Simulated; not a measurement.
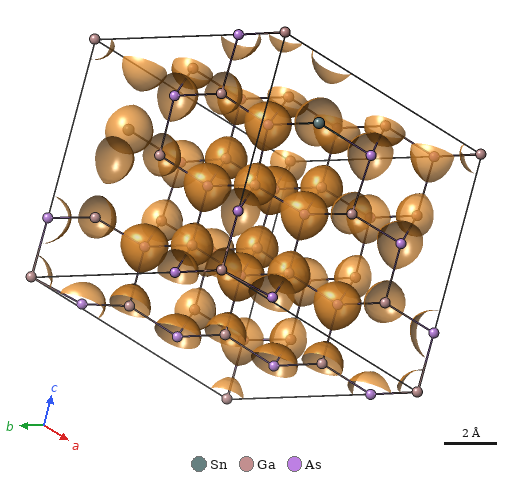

Figure 1: Ga15SnAs16 (cell with a defect). Isosurface of the valence charge density (pseudo) at 0.6 e/Å³ (orange), seen at an oblique angle. Sticks mark near contacts.

The program warned that a starting moment wasn't kept; spin-polarised, but the moments vanished.

Level of theory: DFT PBEsol, scalar-relativistic, plane waves, PAW.

Core electrons are frozen (PAW), and the valence fields are smoothed inside the atomic spheres.

Input file:

```
crystal:
  lattice:
    - [5.6579528202, 5.6579528202, -5.6579528202]
    - [-5.6579528202, -5.6579528202, -5.6579528202]
    - [-5.6579528202, 5.6579528202, 5.6579528202]
  atoms:
    - { symbol: Sn, position: [0.2364393081, -0.012928594, 0.737745789], spin: 0.2 }
    - { symbol: Ga, position: [0.5, 0.75, 0.75] }
    - { symbol: Ga, position: [0.75, 0.5, 0.75] }
    - { symbol: Ga, position: [0.75, 0.0, 0.25] }
    - { symbol: Ga, position: [0.0, 1.0, 0.0] }
    - { symbol: Ga, position: [0.25, 0.75, 0.0] }
    - { symbol: Ga, position: [0.5, 0.5, 0.0] }
    - { symbol: Ga, position: [0.75, 0.25, 0.0] }
    - { symbol: Ga, position: [0.0, 0.25, 0.75] }
    - { symbol: Ga, position: [0.5, 0.0, 0.5] }
    - { symbol: Ga, position: [0.75, 0.75, 0.5] }
    - { symbol: Ga, position: [0.0, 0.75, 0.25] }
    - { symbol: Ga, position: [0.25, 0.5, 0.25] }
    - { symbol: Ga, position: [0.5, 0.25, 0.25] }
    - { symbol: Ga, position: [0.0, 0.5, 0.5] }
    - { symbol: Ga, position: [0.25, 0.25, 0.5] }
    - { symbol: As, position: [0.2451014153, -0.0037933791, -0.0061210039], spin: 0.2 }
    - { symbol: As, position: [0.5, 0.75, 0.0] }
    - { symbol: As, position: [0.75, 0.5, 0.0] }
    - { symbol: As, position: [0.75, 0.0, 0.5] }
    - { symbol: As, position: [0.0, 0.0, 0.25] }
    - { symbol: As, position: [0.25, 0.75, 0.25] }
    - { symbol: As, position: [0.5, 0.5, 0.25] }
    - { symbol: As, position: [0.75, 0.25, 0.25] }
    - { symbol: As, position: [0.0, 0.25, 0.0] }
    - { symbol: As, position: [0.503641357, 0.0042516516, 0.7493353351], spin: 0.2 }
    - { symbol: As, position: [0.75, 0.75, 0.75] }
    - { symbol: As, position: [0.0121308762, 0.7671552702, 0.513011129], spin: 0.2 }
    - { symbol: As, position: [0.25, 0.5, 0.5] }
    - { symbol: As, position: [0.5, 0.25, 0.5] }
    - { symbol: As, position: [0.0, 0.5, 0.75] }
    - { symbol: As, position: [0.2443250857, 0.2322677398, 0.7316030157], spin: 0.2 }
  host:
    lattice:
      - [0.0, 2.8289764101, 2.8289764101]
      - [2.8289764101, 0.0, 2.8289764101]
      - [2.8289764101, 2.8289764101, 0.0]
    atoms:
      - { symbol: Ga, position: [0.0, 0.0, 0.0] }
      - { symbol: As, position: [0.75, 0.75, 0.75] }
basis:
  ecutwfc: 420
  xc_grid: 2
kpoints:
  mp_grid: { grid: [3, 3, 3], shift: [0.0, 0.0, 0.0] }
hamiltonian:
  xc: pbesol
scf:
  occupations: { method: gaussian, width: 0.02 }
output:
  forces: true
  stress: false
  eigenvalues: true
  populations: true
  charged_corrections:
    defect_position: [0.25, 0.0, 0.75]
    epsilon: [[16.1952, 0.0, 0.0], [0.0, 16.1952, 0.0], [0.0, 0.0, 16.1952]]
  write_density: true
  write_potential: true
  elf: true
  volumetric_format: npy
magnetization:
  spin_polarized: true
relax:
  adjacent_minimum: "off"
  f_tol: 0.025
  max_steps: 45
```

Launched as:

```sh
dft run input.yaml --threads 4 --pin off --max-ram 8192MiB --backend cpu --events-out ev --progress --plain --runs-dir out
```

The fields are those of the relaxed geometry.

**How is the density connected at this value?**

At this value the density breaks into separate islands; it holds about 75 % of the electrons treated as valence (semicore included). It bridges none of the near contacts. It is pinched off along the shortest Ga–As (2.44 Å) and Sn–As (2.61 Å) contacts. On the grid the lowest density along these lines, outside the cores, is 0.46 e/Å³ (Ga–As, 2.44 Å) and 0.45 e/Å³ (Sn–As, 2.61 Å).

Time and hardware: the PBEsol relaxation behind this (32 atoms in its input) took 23 min of wall time on 4 threads of Intel Xeon at 2.7 GHz, with a peak memory of 6.1 GiB. The machine was shared with other jobs. The program was a development build.
